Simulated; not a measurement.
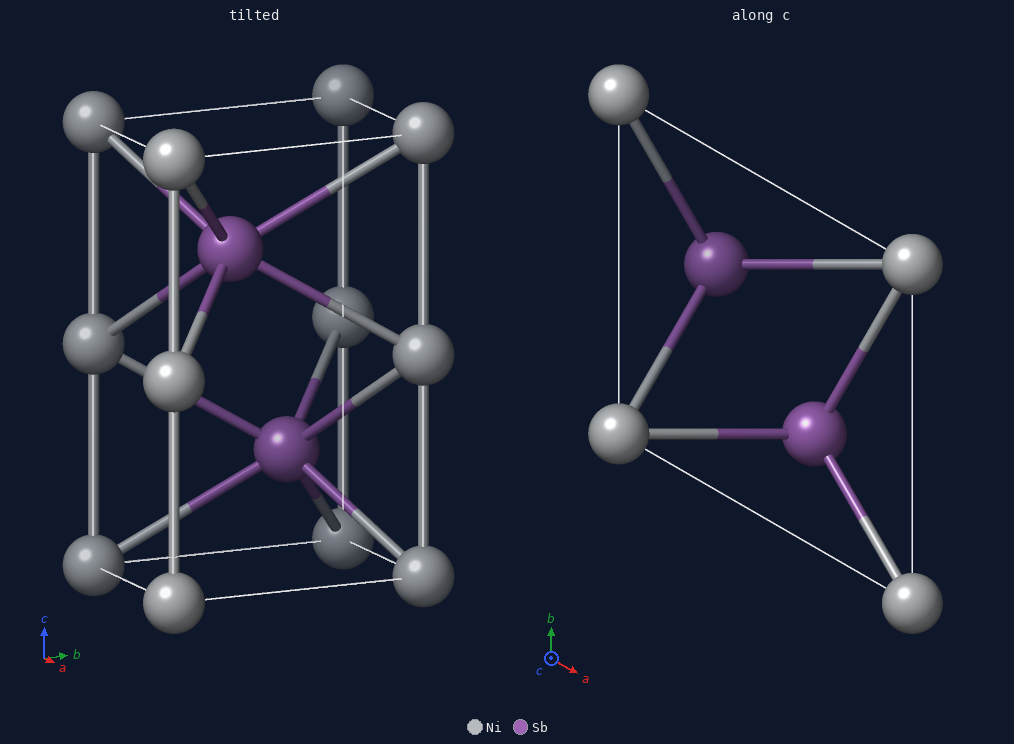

A ball-and-stick rendering, viewed slightly off an axis and along the c axis. The conventional unit cell is outlined; an atom on or near a face, edge or corner is repeated at each equivalent position. Cell: a = 3.98 Å, b = 3.98 Å, c = 5.16 Å, α = 90.00°, β = 90.00°, γ = 120.00°.

The model was built from a structure as deposited in the Crystallography Open Database. Earlier steps of the study, as a rule a relaxation of our own, may have changed the cell and positions, so they can lie some per cent off the listed ones. A calculation with the program used it as input.

Explain the picture.

Answer. The material is NiSb. It belongs to space group P6_3/mmc (No. 194) and has a primitive hexagonal lattice. It belongs to the family called nickel arsenide (NiAs) type. Cell content: 2 Ni, 2 Sb, that is 2 formula units. Each Ni has six Sb and two Ni in a distorted cubic arrangement (about 2.6 Å to Sb, 2.6 Å to Ni). The Sb atoms are each bonded to six Ni at about 2.6 Å. The bonds build a three-dimensional framework.

Level of theory and settings: DFT PBE, scalar-relativistic, plane waves, PAW, a cutoff energy of 420 eV, the zone sampled with 12×12×8 points, Gaussian smearing of 0.1 eV, no spin polarisation (a spin-restricted run, not always the ground state).

Predict the gap.

Answer. A metal: bands cross the Fermi level.

What does a Bader analysis give?

Answer. Ni -0.22 e; Sb +0.22 e.

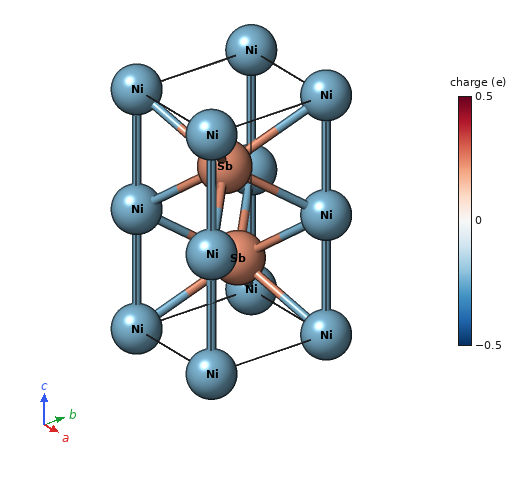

The atoms coloured by those charges. The run's cell of 4 atoms is drawn.

Is this the optimised geometry for these settings?

Answer. Yes. All forces vanish to within 0.01 eV/Å. The pressure is 0.0 GPa, close to zero.

A run of the PBE single point behind this (4 atoms in its input) needed 47 s of wall time on one thread of Intel Xeon 6975P-C (Granite Rapids). Command: `dft run input.yaml --threads 1 --pin off --max-ram 2560MiB --backend cpu --events-out ev --progress --plain --runs-dir out`. The host was shared, so the time is rough. The program was a development build.
